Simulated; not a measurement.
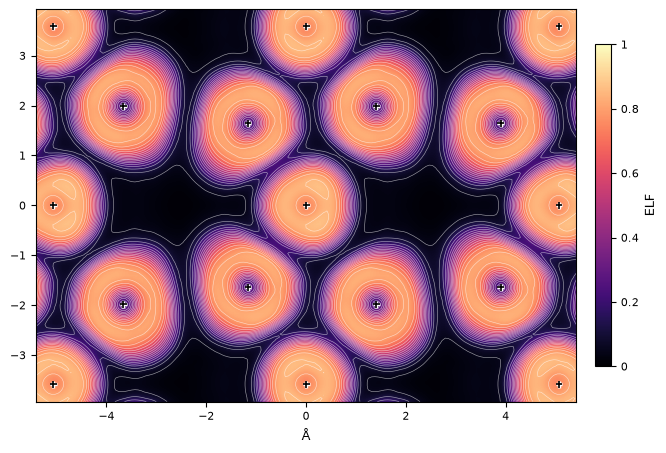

The ELF on a plane through atoms (crosses mark nuclei in the plane).

The calculation used DFT PBEsol, scalar-relativistic, plane waves, PAW.

Candidates:
A. HfO2, a = 5.07 Å, b = 5.07 Å, c = 5.07 Å, α = 90.00°, β = 90.00°, γ = 90.00°. Space group P-43m; a generated structure, not necessarily the stable one.
B. MgO2, a = 4.84 Å, b = 4.84 Å, c = 4.84 Å, α = 90.00°, β = 90.00°, γ = 90.00°. Space group Pa-3; a cell that goes back to a database of computed crystals (as listed there, or changed since), not necessarily the ambient phase.
C. CdS, a = 4.12 Å, b = 4.12 Å, c = 6.71 Å, α = 90.00°, β = 90.00°, γ = 120.00°. Space group P6₃mc.

Which candidate gave the map?

Candidate A: HfO2 on the (011) plane of the conventional cell, which holds Hf and O. Hf–O (2.02 Å): the ELF peaks at about 0.85 in the valence shell of O, 0.6 Å from its nucleus, and drops to about 0.20 between the two atoms: no localised pair shows between them. Hf–O (2.13 Å): the ELF peaks at about 0.85 in the valence shell of O, 0.6 Å from its nucleus, and drops to about 0.20 between the two atoms; no shared electron pair shows on this line.

Run times: 3 timed runs behind this (PBEsol cell relaxation; inputs of 4 to 12 atoms) needed 14 s to 1.9 min of wall time each, on 1 to 4 threads of AMD EPYC 7R43 (Zen 3) or Intel Xeon at 2.7 GHz. The hosts were shared, so the times are rough. The program was a development build.
